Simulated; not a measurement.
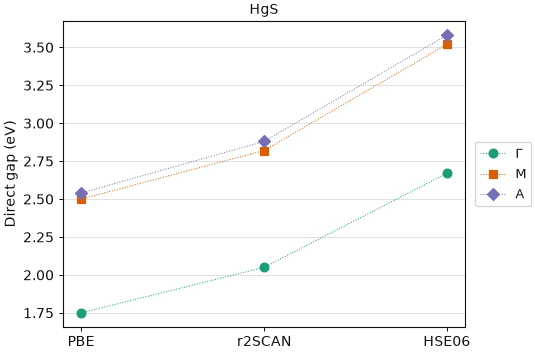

Direct gap at each named k point, by several methods on one cell of HgS, space group P3_221 (No. 154), 6 atoms in the cell, relaxed with r2SCAN+rVV10, then under +3.54 % hydrostatic strain; a = 4.308 Å, c = 9.870 Å (hexagonal axes). All runs are without spin-orbit coupling and carry no moments. The names follow the standardised cell of this lattice; in reduced coordinates of the cell that was run, M is (0.5, 0, 0) and A is (0, 0, 0.5). The smallest gap is indirect or lies off these points.

Does HSE06 open these direct gaps by one amount over PBE?

The shifts are +0.92 eV at Γ, +1.02 eV at M and +1.04 eV at A, and at points that aren't plotted +1.07 eV (L), +1.10 eV (K) and +1.07 eV (H): over the named points that both runs hold, a spread of 0.18 eV on a mean of 1.04 eV, so one shift describes them only roughly.

How do the methods rank at Γ?

From low to high: PBE 1.75, r2SCAN 2.05, HSE06 2.67 eV.

```
method  program  Γ (eV)  M (eV)  A (eV)
   PBE  unnamed    1.75    2.50    2.54
r2SCAN  unnamed    2.05    2.82    2.88
 HSE06  unnamed    2.67    3.52    3.58
```

Settings. PBE: built-in PAW set, 12×12×4 k mesh, 420 eV cutoff, Fermi-Dirac smearing of 0.02 eV. r2SCAN: built-in PAW set, 12×12×4 k mesh, 500 eV cutoff, fixed occupations. HSE06: built-in PAW set, 6×6×2 k mesh, 420 eV cutoff, fixed occupations.

Spin-orbit coupling is left out, which matters for Hg. The usual form of HgS is cinnabar. LDA, GGA and most meta-GGA functionals understate gaps. r2SCAN and HSE06: the PAW data sets were made with another functional. HSE06: the k mesh is thin for exact exchange. Over all k points computed the smallest gap is 1.71 eV in PBE, 2.00 eV in r2SCAN and 2.62 eV in HSE06, from the valence top at a point off the named ones to the conduction bottom at Γ. The names follow the standardised cell of this lattice; in reduced coordinates of the cell that was run, L is (0.5, 0, 0.5), K is (0.333, 0.333, 0) and H is (0.333, 0.333, 0.5).

Wall time of the runs with 6 atoms in the input: PBE single point, 21 s; r2SCAN single point, 38 s; HSE06 single point, 4.5 min. They ran on 4 threads of Intel Xeon at 2.5 GHz (Skylake/Cascade Lake). Launch command: `dft run input.yaml --threads 4 --pin off --max-ram 4608MiB --backend cpu --events-out ev --progress --plain --runs-dir out`. Each time covers all that its run computed. The hosts were shared, so the times are rough. The program was a development build.
